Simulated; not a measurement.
The calculation's input:

```
crystal:
  lattice:
    - [0.0, 2.6352902674, 2.6352902674]
    - [2.6352902674, 0.0, 2.6352902674]
    - [2.6352902674, 2.6352902674, 0.0]
  atoms:
    - { symbol: Ca, position: [0.0, 0.0, 0.0] }
    - { symbol: F, position: [0.25, 0.25, 0.25] }
    - { symbol: F, position: [0.75, 0.75, 0.75] }
basis:
  ecutwfc: 500
kpoints:
  mp_grid: { grid: [8, 8, 8] }
hamiltonian:
  xc: r2scan
scf:
  occupations: { method: gaussian, width: 0.02 }
output:
  forces: true
  stress: true
  eigenvalues: true
  write_density: true
  write_potential: true
  elf: true
  volumetric_format: npy
```

Launched as:

```sh
dft run input.yaml --threads 1 --pin off --max-ram 2560MiB --backend cpu --events-out ev --progress --plain --runs-dir out
```

Below, planes, directions and counts refer to the conventional cell (a = 5.27 Å, b = 5.27 Å, c = 5.27 Å, α = 90.00°, β = 90.00°, γ = 90.00°).

Space group Fm-3m; changed on purpose from its base cell (volume × 0.91); computed pressure about 10 GPa in this cell.

All numbers below come from DFT r2SCAN, scalar-relativistic, plane waves, PAW.

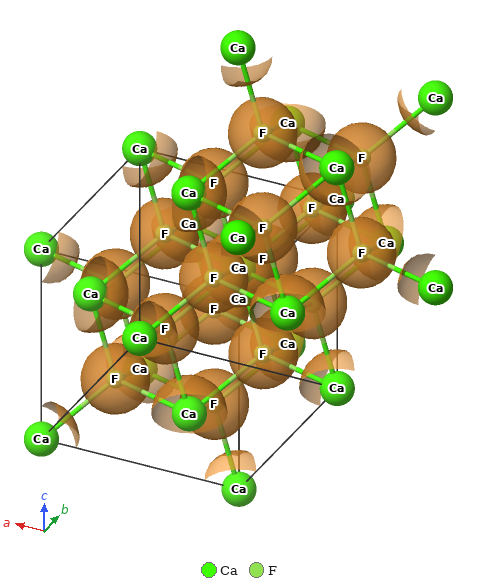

CaF$_{2}$. Isosurface of the valence charge density (pseudo) at 0.6 e/Å³ (orange), seen at an oblique angle. Sticks mark near contacts.

Core electrons are frozen (PAW), and the valence fields are smoothed inside the atomic spheres.

What does this surface tell about the bonding?

Answer. At this value the density breaks into separate islands; it holds about 80 % of the electrons treated as valence (semicore included). It bridges none of the near contacts. It is pinched off along the sampled Ca–F (2.28 Å) contacts. On the grid the lowest density along these lines, outside the cores, is 0.26 e/Å³ (Ca–F, 2.28 Å).

The r2SCAN single point behind this (3 atoms in its input) needed 1.7 s of wall time on one thread of Intel Xeon 6975P-C (Granite Rapids), with a peak memory of 0.45 GiB. The host was shared, so the time is rough. The program was a development build.
